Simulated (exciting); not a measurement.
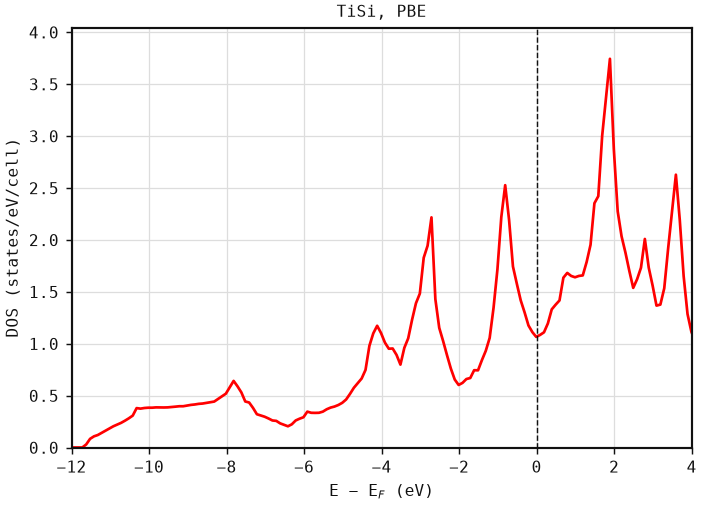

Density of states. Energies are counted from the Fermi level.

The material is TiSi, space group Cmmm (No. 65), 2 atoms in the primitive cell; a = 2.79 Å, b = 2.79 Å, c = 3.80 Å, α = 90.00°, β = 90.00°, γ = 98.76°.

Computed with exciting sodium: PBE, all-electron LAPW+lo, shipped species files, valence relativity iora*, no spin polarisation, no spin-orbit coupling, 10×10×7 k mesh, Gaussian smearing of 0.01 eV.

What is the density of states at the Fermi level?

It is a metal. The density of states at the Fermi level is about 1.1 per eV and cell (mean within 0.25 eV), or 0.55 per atom.

The cell comes from a database of computed structures, and whether it is the stable form of this composition wasn't checked.

The PBE band structure behind this (2 atoms in its input) took 2.1 min on one thread of Intel Xeon 6975P-C (Granite Rapids). Command: `OMP_NUM_THREADS=1 exciting_smp`. The host was shared with other jobs, which can slow a run.
